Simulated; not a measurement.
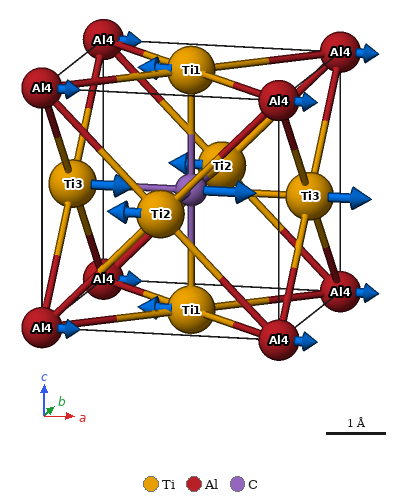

The lowest optical mode of crystalline Ti₃AlC, space group Pm-3m (No. 221), at the zone centre. The blue arrows are the displacements of the atoms (eigenvector over the root of the mass), of arbitrary overall length and sign. The picture is a ball-and-stick view of the cell of the calculation, seen slightly off an axis.

The calculation used DFT PBE, scalar-relativistic, plane waves, PAW. Settings: plane-wave cutoff 420 eV; k-point mesh 8 × 8 × 8; occupations fermi dirac; smearing width 0.15 eV; no spin polarisation.

The frequencies depend somewhat on the k-mesh and the smearing.

Question: Is this crystal at a minimum with respect to the drawn distortion?

Answer: Yes: this softest mode has a real frequency, and so have all others here. That speaks for this wave vector alone: the rest of the zone isn't judged here. This is the T₁u mode (triply degenerate; one member of the set is drawn) at 226 cm⁻¹, the lowest optical level, infrared-active by symmetry. All motion is along a; the kinetic energy is shared as Ti 81 %, C 13 %, Al 6 %. In this calculation the crystal has no gap, so free carriers would screen its infrared response.

The PBE phonon run behind this took 2.7 min of wall time on 2 threads of Intel Xeon at 2.5 GHz (Skylake/Cascade Lake), with a peak memory of 1.2 GiB. Launch command: `dft run input.yaml --threads 2 --pin off --max-ram 7168MiB --backend cpu --events-out ev --progress --plain --runs-dir out`. The host was shared, so the time is rough. The program was a development build.
